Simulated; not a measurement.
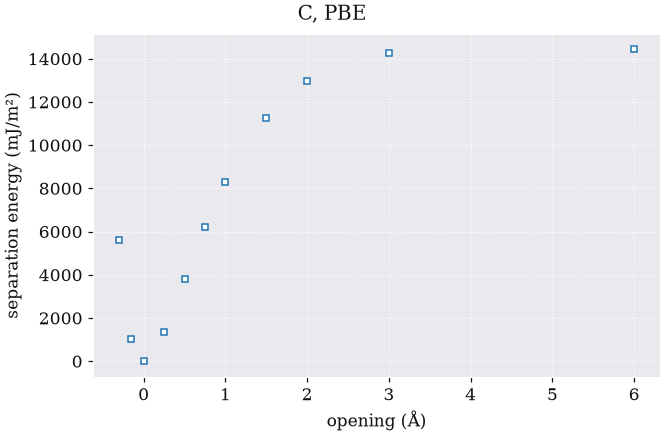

The picture above shows the separation energy against opening for C, space group Fd-3m (No. 227).

Starting cell:
```xyz
12
Lattice="1.7834 -1.7834 0.0000 1.7834 0.0000 -1.7834 7.1336 7.1336 7.1336" Properties=species:S:1:pos:R:3 pbc="T T T"
C     4.3101    0.7433    0.7433
C     0.7433    0.7433    0.7433
C     4.3101    2.5267    2.5267
C     7.8769    4.3101    4.3101
C     7.8769    2.5267    2.5267
C     7.8769    6.0935    6.0935
C     5.2018    1.6350    1.6350
C     5.2018   -0.1484   -0.1484
C     5.2018    3.4184    3.4184
C     8.7686    5.2018    5.2018
C     5.2018    5.2018    5.2018
C     1.6350   -0.1484   -0.1484
```

How it was computed, with an electronic-structure code: rigid opening of a crystal across a plane by lengthening cell vector c along the normal, one cut a cell, unrelaxed, by plane-wave density functional theory with PAW datasets, free energies less that of the undisturbed cell; scalar-relativistic. Level: PBE, no spin polarisation.

- wave cutoff: 420 eV
- k mesh: 10×10×2
- occupations: Gaussian
- smearing width: 0.05 eV
- k shift: (0, 0, 0) (mesh steps)
- start: as given
- height of the cut: 0 (fraction of cell vector c)

> What work of separation does the curve reach?

The energy levels off at about 14400 mJ/m², the work of separating the two rigid halves, or 7220 mJ/m² for each new face on average.

> Is the starting structure at a minimum along this coordinate?

Yes: the energy rises on both sides of the starting structure, which is therefore a minimum along this path.

Keep in mind: gap closes along the scan on a mesh chosen for the insulator; reference crystal is not relaxed.

The computed values:

| opening (Å) | separation energy (mJ/m²) |
| --- | --- |
| −0.30 | 5606.5 |
| −0.15 | 1048.1 |
| 0.00 | 0.0 |
| 0.25 | 1365.4 |
| 0.50 | 3816.9 |
| 0.75 | 6225.6 |
| 1.00 | 8288.3 |
| 1.50 | 11260.9 |
| 2.00 | 12986.5 |
| 3.00 | 14244.6 |
| 6.00 | 14433.5 |

Run times: 11 of the runs behind this (PBE single point; inputs of 12 atoms) took 0.83 to 2.3 s of wall time each (median 1.1 s), on 2 threads of AMD EPYC 9R45 (Zen 5). Launch command: `dft run input.yaml --threads 2 --pin off --max-ram 5120MiB --backend cpu --events-out ev --progress --plain --runs-dir out`. The hosts were shared with other jobs. The program was a development build.
